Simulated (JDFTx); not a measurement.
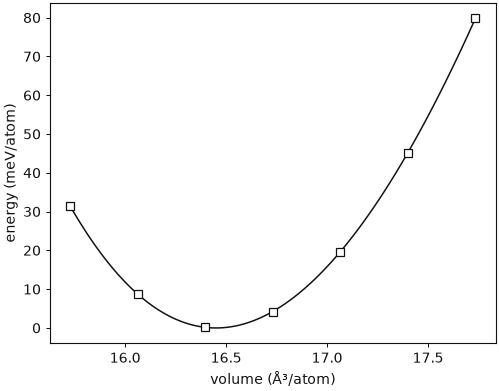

Plotted: energy against volume for W, space group Fm-3m (No. 225).

Cell as given: a = 2.871 Å, b = 2.871 Å, c = 2.871 Å, α = 60.00°, β = 60.00°, γ = 60.00°; 1 atom.

Calculation (JDFTx 1.7.0 (patched build)): plane-wave DFT, no spin polarisation; energies at scaled volumes of the given cell, shape and fractions fixed, counted from the fit's minimum, third-order Birch-Murnaghan fit. Level: PBE.

k mesh 11×11×11; occupations Fermi–Dirac; smearing width 0.05 eV; potentials PseudoDojo SR PBE 0.5 standard; wave cutoff 1007 eV; density cutoff 4027 eV.

Give the values behind the plot as a table.

```csv
volume (Å³/atom),energy (meV/atom)
15.73,31.52
16.06,8.77
16.40,0.16
16.73,4.22
17.07,19.63
17.40,45.19
17.73,79.80
```
